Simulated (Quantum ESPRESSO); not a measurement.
# Projected density-of-states run of Li2Se (part 2 of 2)

Li2Se (3 atoms in the cell); Kohn-Sham DFT of a periodic cell, PBE with D3(BJ), PseudoDojo 0.4 SR PBEsol stringent, no spin polarisation (Quantum ESPRESSO 7.5); cutoff 1414.99 eV, 4×4×4 k-mesh, fermi-dirac of 0.136 eV. The structure derives from an entry of the Crystallography Open Database.

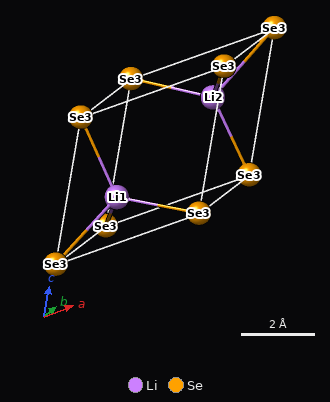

Figure 1. The structure as given in the input (ball-and-stick view of the cell of the calculation, seen slightly off an axis; atoms are numbered from 1 in the order of the input). An atom can appear more than once, as a periodic image.

## The program's output, continued
```
          k =-0.0000 0.3536 0.3536 (  6537 PWs)   bands (ev):

  -201.8208-141.5440-141.5383-141.5320 -41.9451 -41.9446 -41.9305 -41.9242
   -41.9226 -40.8501 -40.8071  -7.1174   1.6136   2.4486   3.3515   9.2018
    10.0034  10.9839  11.6126  12.3104  14.8154  16.7453

          k =-0.3536-0.0000-0.3536 (  6537 PWs)   bands (ev):

  -201.8208-141.5440-141.5383-141.5320 -41.9455 -41.9442 -41.9305 -41.9242
   -41.9226 -40.8488 -40.8085  -7.0884   1.7692   2.6418   2.7978   9.1413
    10.1082  11.1068  11.4277  12.2097  15.2042  16.4351

          k = 0.3536-0.0000-0.3536 (  6537 PWs)   bands (ev):

  -201.8208-141.5440-141.5383-141.5320 -41.9458 -41.9441 -41.9306 -41.9240
   -41.9225 -40.8500 -40.8070  -7.1571   1.4657   2.4314   3.7434   9.4315
    10.0997  10.8764  11.8499  12.3128  14.4550  16.3487

          k = 0.3536 0.3536-0.0000 (  6537 PWs)   bands (ev):

  -201.8208-141.5440-141.5383-141.5320 -41.9453 -41.9444 -41.9305 -41.9242
   -41.9226 -40.8505 -40.8067  -7.1191   1.6041   2.4509   3.3676   9.2362
     9.9863  10.9409  11.6647  12.3166  14.7501  16.7300

          k =-0.3536 0.3536-0.0000 (  6537 PWs)   bands (ev):

  -201.8208-141.5440-141.5383-141.5320 -41.9451 -41.9448 -41.9306 -41.9240
   -41.9226 -40.8478 -40.8093  -7.1256   1.5763   2.3679   3.5312   9.2178
     9.9616  11.1274  11.7120  12.1609  14.9003  16.7229

          k =-0.0000-0.7071 0.0000 (  6526 PWs)   bands (ev):

  -201.8208-141.5440-141.5383-141.5320 -41.9460 -41.9441 -41.9305 -41.9239
   -41.9228 -40.8413 -40.8152  -6.9856   1.6417   2.0493   2.7682   6.9374
    10.1717  13.6732  14.6843  14.9083  15.1946  16.3293

          k = 0.0000-0.0000-0.7071 (  6526 PWs)   bands (ev):

  -201.8208-141.5440-141.5383-141.5320 -41.9458 -41.9440 -41.9306 -41.9241
   -41.9224 -40.8501 -40.8066  -7.0251   1.5915   2.4914   2.6469   6.8135
     9.7805  13.8780  14.2841  15.0305  15.3754  16.5771

          k = 0.3536-0.7071 0.0000 (  6588 PWs)   bands (ev):

  -201.8208-141.5440-141.5383-141.5320 -41.9454 -41.9446 -41.9305 -41.9240
   -41.9226 -40.8457 -40.8109  -6.9990   1.7941   2.0406   2.3625   8.9524
    10.2850  11.6380  12.0299  14.8292  15.0788  16.2109

          k = 0.7071-0.0000 0.3536 (  6588 PWs)   bands (ev):

  -201.8208-141.5440-141.5383-141.5320 -41.9452 -41.9448 -41.9305 -41.9240
   -41.9226 -40.8456 -40.8110  -6.9983   1.7919   2.0394   2.3624   8.9580
    10.2730  11.6802  12.0000  14.8531  15.0318  16.2396

     the Fermi energy is     5.5387 ev

!    total energy              =    -706.29352350 Ry
     estimated scf accuracy    <          1.5E-10 Ry
     smearing contrib. (-TS)   =      -0.00000141 Ry
     internal energy E=F+TS    =    -706.29352209 Ry

     The total energy is F=E-TS. E is the sum of the following terms:
     one-electron contribution =    -701.93279811 Ry
     hartree contribution      =     321.86274155 Ry
     xc contribution           =     -64.84064182 Ry
     ewald contribution        =    -261.32849913 Ry
     DFT-D3 Dispersion         =      -0.05432458 Ry

     convergence has been achieved in   9 iterations

     Forces acting on atoms (cartesian axes, Ry/au):

     atom    1 type  1   force =    -0.00037293   -0.04174712   -0.00239318
     atom    2 type  1   force =     0.00617039    0.04320986   -0.00266072
     atom    3 type  2   force =    -0.00579745   -0.00146274    0.00505390

     Total force =     0.061010     Total SCF correction =     0.000019

     Computing stress (Cartesian axis) and pressure

          total   stress  (Ry/bohr**3)                   (kbar)     P=       -3.01
  -0.00007345  -0.00001126  -0.00015088          -10.81       -1.66      -22.19
  -0.00001126   0.00008425  -0.00002853           -1.66       12.39       -4.20
  -0.00015088  -0.00002853  -0.00007223          -22.19       -4.20      -10.63

=------------------------------------------------------------------------------=
   JOB DONE.
=------------------------------------------------------------------------------=
```

## File pp_density.out
```
This program is part of the open-source Quantum ESPRESSO suite
     for quantum simulation of materials; please cite
         "P. Giannozzi et al., J. Phys.:Condens. Matter 21 395502 (2009);
         "P. Giannozzi et al., J. Phys.:Condens. Matter 29 465901 (2017);
         "P. Giannozzi et al., J. Chem. Phys. 152 154105 (2020);
          URL
     in publications or presentations arising from this work. More details at

     ./tmp/pwscf.save/

     IMPORTANT: XC functional enforced from input :
     Exchange-correlation= PBE
                           (   1   4   3   4   0   0   0)
     Any further DFT definition will be discarded
     Please, verify this is what you really want

     G-vector sticks info
     --------------------
     sticks:   dense  smooth     PW     G-vecs:    dense   smooth      PW
     Sum        1843    1843    511                52345    52345    7799

     Using Slab Decomposition

     Check: negative core charge=   -0.000020

     Calling punch_plot, plot_num =   0
     Writing data to file  density.dat
     Reading data from file  density.dat

     Writing data to be plotted to file density.cube
     Plot Type: 3D                     Output format: Gaussian cube

=------------------------------------------------------------------------------=
   JOB DONE.
=------------------------------------------------------------------------------=
```

## File pp_potential.out
```
This program is part of the open-source Quantum ESPRESSO suite
     for quantum simulation of materials; please cite
         "P. Giannozzi et al., J. Phys.:Condens. Matter 21 395502 (2009);
         "P. Giannozzi et al., J. Phys.:Condens. Matter 29 465901 (2017);
         "P. Giannozzi et al., J. Chem. Phys. 152 154105 (2020);
          URL
     in publications or presentations arising from this work. More details at

     ./tmp/pwscf.save/

     IMPORTANT: XC functional enforced from input :
     Exchange-correlation= PBE
                           (   1   4   3   4   0   0   0)
     Any further DFT definition will be discarded
     Please, verify this is what you really want

     G-vector sticks info
     --------------------
     sticks:   dense  smooth     PW     G-vecs:    dense   smooth      PW
     Sum        1843    1843    511                52345    52345    7799

     Using Slab Decomposition

     Check: negative core charge=   -0.000020

     Calling punch_plot, plot_num =  11
     Writing data to file  potential.dat
     Reading data from file  potential.dat

     Writing data to be plotted to file potential.cube
     Plot Type: 3D                     Output format: Gaussian cube

=------------------------------------------------------------------------------=
   JOB DONE.
=------------------------------------------------------------------------------=
```

## File nscf.out
```
This program is part of the open-source Quantum ESPRESSO suite
     for quantum simulation of materials; please cite
         "P. Giannozzi et al., J. Phys.:Condens. Matter 21 395502 (2009);
         "P. Giannozzi et al., J. Phys.:Condens. Matter 29 465901 (2017);
         "P. Giannozzi et al., J. Chem. Phys. 152 154105 (2020);
          URL
     in publications or presentations arising from this work. More details at

     IMPORTANT: XC functional enforced from input :
     Exchange-correlation= PBE
                           (   1   4   3   4   0   0   0)
     Any further DFT definition will be discarded
     Please, verify this is what you really want

     Atomic positions and unit cell read from directory:
     ./tmp/pwscf.save/

     [opt_tetra]  Optimized tetrahedron method is used.

     G-vector sticks info
     --------------------
     sticks:   dense  smooth     PW     G-vecs:    dense   smooth      PW
     Sum        1843    1843    517                52345    52345    7823

     Using Slab Decomposition

     bravais-lattice index     =            0
     lattice parameter (alat)  =       8.0241  a.u.
     unit-cell volume          =     365.3218 (a.u.)^3
     number of atoms/cell      =            3
     number of atomic types    =            2
     number of electrons       =        30.00
     number of Kohn-Sham states=           22
     kinetic-energy cutoff     =     104.0000  Ry
     charge density cutoff     =     416.0000  Ry
     Exchange-correlation= PBE
                           (   1   4   3   4   0   0   0)

     celldm(1)=   8.024110  celldm(2)=   0.000000  celldm(3)=   0.000000
     celldm(4)=   0.000000  celldm(5)=   0.000000  celldm(6)=   0.000000

     crystal axes: (cart. coord. in units of alat)
               a(1) = (   0.000000   0.707107   0.707107 )
               a(2) = (   0.707107   0.000000   0.707107 )
               a(3) = (   0.707107   0.707107   0.000000 )

     reciprocal axes: (cart. coord. in units 2 pi/alat)
               b(1) = ( -0.707107  0.707107  0.707107 )
               b(2) = (  0.707107 -0.707107  0.707107 )
               b(3) = (  0.707107  0.707107 -0.707107 )

     PseudoPot. # 1 for Li read from file:
     Li.upf
     Pseudo is Norm-conserving, Zval =  3.0
     Generated using ONCVPSP code by D. R. Hamann
     Using radial grid of 1944 points,  4 beta functions with:
                l(1) =   0
                l(2) =   0
                l(3) =   1
                l(4) =   1

     PseudoPot. # 2 for Se read from file:
     Se.upf
     Pseudo is Norm-conserving + core correction, Zval = 24.0
     Generated using ONCVPSP code by D. R. Hamann
     Using radial grid of 1198 points,  6 beta functions with:
                l(1) =   0
                l(2) =   0
                l(3) =   1
                l(4) =   1
                l(5) =   2
                l(6) =   2

     atomic species   valence    mass     pseudopotential
     Li                3.00     6.94000     Li( 1.00)
     Se               24.00    78.97100     Se( 1.00)

     No symmetry found

   Cartesian axes

     site n.     atom                  positions (alat units)
         1        Li     tau(   1) = (   0.3633733   0.4260809   0.3619329  )
         2        Li     tau(   2) = (   1.0436983   0.9853211   1.0506485  )
         3        Se     tau(   3) = (   0.0071419   0.7099183   0.7087389  )

     --------------------------------------------
     DFT-D3 Dispersion Correction (3-body terms):
     --------------------------------------------
       Reference C6 values for interpolation:

         atom   Coordination number   C6
         Li         0.000          2326.89
         Li         0.987           170.64
         Se         0.000           427.35
         Se         0.990           427.57
         Se         1.981           421.05

       Values used:

         atom   Coordination number  R0_AB[au]  C6      C8
         Li         7.701            3.303    170.64  12899.87
         Li         7.643            3.303    170.64  12899.87
         Se         7.380            3.332    421.05  29958.36

         Molecular C6 ( Ry / a.u.^6 ) =      2099.50

     number of k points=   112 (tetrahedron method)

     Number of k-points >= 100: set verbosity='high' to print them.

     Dense  grid:    52345 G-vectors     FFT dimensions: (  54,  54,  54)

     Check: negative core charge=   -0.000020

     The potential is recalculated from file :
     ./tmp/pwscf.save/charge-density

     Starting wfcs are   17 randomized atomic wfcs +    5 random wfcs

     Band Structure Calculation
     Davidson diagonalization with overlap

     ethr =  3.33E-11,  avg # of iterations = 29.7

     End of band structure calculation

     Number of k-points >= 100: set verbosity='high' to print the bands.

     the Fermi energy is     5.6656 ev
     (compare with:     5.5387 eV, computed in scf)

=------------------------------------------------------------------------------=
   JOB DONE.
=------------------------------------------------------------------------------=
```

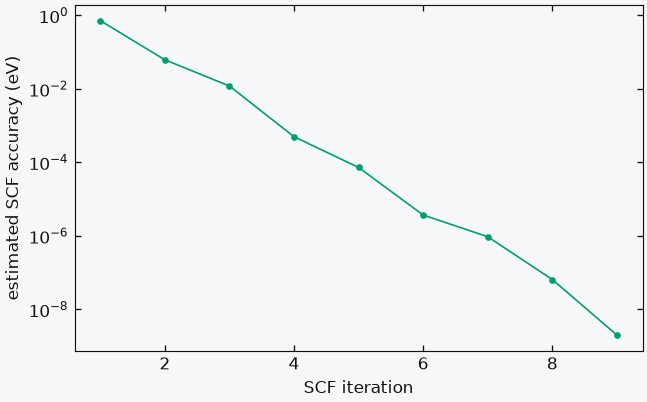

Figure 2. Convergence of the self-consistent field: estimated SCF accuracy against the iteration. The field takes 9 iterations in all.

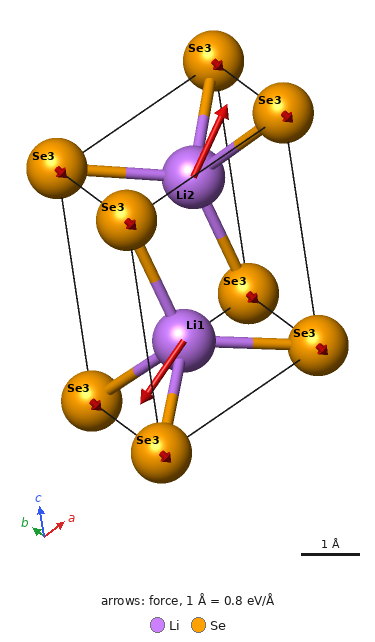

Figure 3. Forces on the atoms as red arrows (ball-and-stick view of the cell of the calculation, seen slightly off an axis; atoms are numbered from 1 in the order of the input). The largest act on Li2 (1.12 eV/Å); Li1 (1.08 eV/Å). The geometry is not a stationary point of this energy.

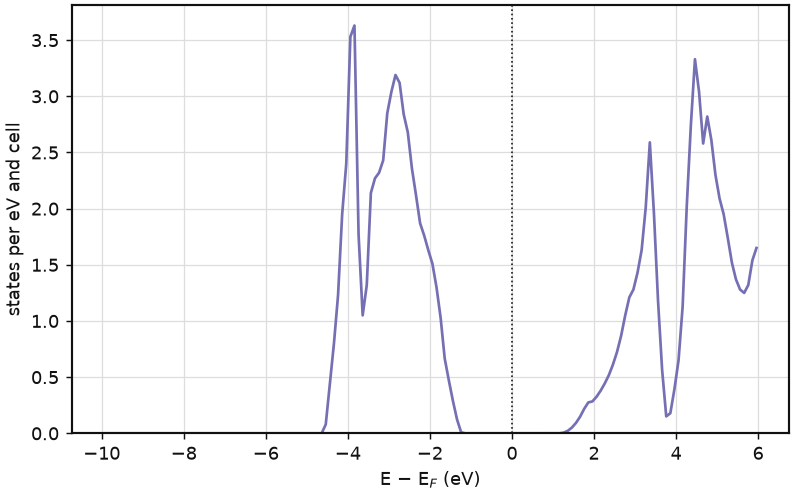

Figure 4. Density of states from the levels on the mesh of the run, whose fine structure reflects that mesh, with energies from the Fermi level of the run. At the top of the window the curve may fall because the computed bands end.

The run was set up as follows.

## Input
```
&CONTROL
  calculation = 'scf'
  prefix = 'pwscf'
  outdir = './tmp'
  pseudo_dir = './pseudo'
  tprnfor = .true.
  tstress = .true.
  disk_io = 'low'
/
&SYSTEM
  ibrav = 0
  nat = 3
  ntyp = 2
  ecutwfc = 104
  nbnd = 22
  input_dft = 'pbe'
  occupations = 'smearing'
  smearing = 'fd'
  degauss = 0.00999582
  vdw_corr = 'grimme-d3'
  dftd3_version = 4
/
&ELECTRONS
  conv_thr = 6d-10
  electron_maxstep = 120
  mixing_beta = 0.5
/
ATOMIC_SPECIES
Li     6.9400 Li.upf
Se    78.9710 Se.upf
CELL_PARAMETERS angstrom
   0.0000000000    3.0025000000    3.0025000000
   3.0025000000    0.0000000000    3.0025000000
   3.0025000000    3.0025000000    0.0000000000
ATOMIC_POSITIONS crystal
Li     0.3002661400    0.2115842300    0.3023032700
Li     0.7016417600    0.7841996600    0.6918126900
Se     0.9980921000    0.0042161100    0.0058840400
K_POINTS automatic
4 4 4 0 0 0
```

## File pp_density.in
```
&INPUTPP
  prefix = 'pwscf'
  outdir = './tmp'
  filplot = 'density.dat'
  plot_num = 0
/
&PLOT
  nfile = 1
  filepp(1) = 'density.dat'
  iflag = 3
  output_format = 6
  fileout = 'density.cube'
/
```

## File pp_potential.in
```
&INPUTPP
  prefix = 'pwscf'
  outdir = './tmp'
  filplot = 'potential.dat'
  plot_num = 11
/
&PLOT
  nfile = 1
  filepp(1) = 'potential.dat'
  iflag = 3
  output_format = 6
  fileout = 'potential.cube'
/
```

## File pp_elf.in
```
&INPUTPP
  prefix = 'pwscf'
  outdir = './tmp'
  filplot = 'elf.dat'
  plot_num = 8
/
&PLOT
  nfile = 1
  filepp(1) = 'elf.dat'
  iflag = 3
  output_format = 6
  fileout = 'elf.cube'
/
```

## File nscf.in
```
&CONTROL
  calculation = 'nscf'
  prefix = 'pwscf'
  outdir = './tmp'
  pseudo_dir = './pseudo'
  disk_io = 'low'
/
&SYSTEM
  ibrav = 0
  nat = 3
  ntyp = 2
  ecutwfc = 104
  nbnd = 22
  input_dft = 'pbe'
  occupations = 'tetrahedra_opt'
  vdw_corr = 'grimme-d3'
  dftd3_version = 4
/
&ELECTRONS
  conv_thr = 1d-08
  electron_maxstep = 120
  mixing_beta = 0.5
/
ATOMIC_SPECIES
Li     6.9400 Li.upf
Se    78.9710 Se.upf
CELL_PARAMETERS angstrom
   0.0000000000    3.0025000000    3.0025000000
   3.0025000000    0.0000000000    3.0025000000
   3.0025000000    3.0025000000    0.0000000000
ATOMIC_POSITIONS crystal
Li     0.3002661400    0.2115842300    0.3023032700
Li     0.7016417600    0.7841996600    0.6918126900
Se     0.9980921000    0.0042161100    0.0058840400
K_POINTS automatic
6 6 6 0 0 0
```

## File projwfc.in
```
&PROJWFC
  prefix = 'pwscf'
  outdir = './tmp'
  filpdos = 'p'
  Emin = -9
  Emax = 16
  DeltaE = 0.05
/
```

Command:
```bash
OMP_NUM_THREADS=1 pw.x -in pw.in > pw.out
OMP_NUM_THREADS=1 pp.x -in pp_density.in > pp_density.out
OMP_NUM_THREADS=1 pp.x -in pp_potential.in > pp_potential.out
OMP_NUM_THREADS=1 pp.x -in pp_elf.in > pp_elf.out
OMP_NUM_THREADS=1 pw.x -in nscf.in > nscf.out
OMP_NUM_THREADS=1 projwfc.x -in projwfc.in > projwfc.out
```

## Summary

| quantity | value |
| --- | --- |
| outcome | converged |
| space group (tolerance 0.01 Å) | P1 (1) |
| electrons treated | 30 |
| free energy | −9609.6129 eV |
| Fermi energy | 5.539 eV |
| gap on the k-point mesh | 2.53 eV |
| pressure | −0.30 GPa |
| largest force (length of the vector) | 1.124 eV/Å |
| hardware | 1 thread of Intel Xeon (Sapphire Rapids), 16 GiB of memory available, shared host |
| wall time | 2.2 min |
| peak memory | 0.3 GiB |

## Notes

Further notes kept with the run: potentials made for another functional. Points of doubt noted for this run: coarse mesh; potentials made for another functional.
